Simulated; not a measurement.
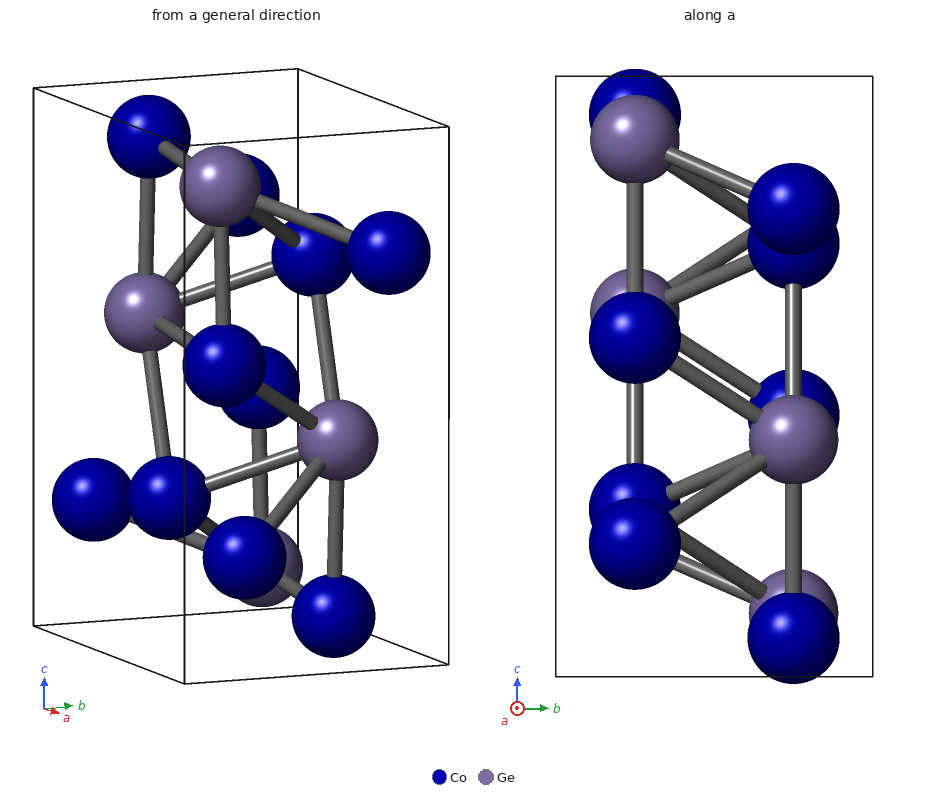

The figure gives a ball-and-stick picture of the atoms, viewed from a general direction and along the a axis. Thin lines show the conventional unit cell, with boundary atoms drawn in all their periodic places. A few atoms beyond the faces are included.

Cell parameters: a = 4.949 Å, b = 3.768 Å, c = 7.130 Å, α = 90.00°, β = 90.00°, γ = 90.00°.

Contacts drawn as bonds: Co–Ge up to 2.96 Å (cut-off distances).

The composition is Co2Ge.

What is the Hermann-Mauguin symbol of the space group?

Answer. Pnma (No. 62), with Co on 4c, Co on 4c and Ge on 4c.

Is the bonded network molecular, chain-like, layered or three-dimensional?

Answer. The bonds build a three-dimensional framework.

Origin of the cell: a structure listed in the Materials Project. A relaxation with DFT PBEsol, scalar-relativistic, plane waves, PAW gave the geometry drawn.
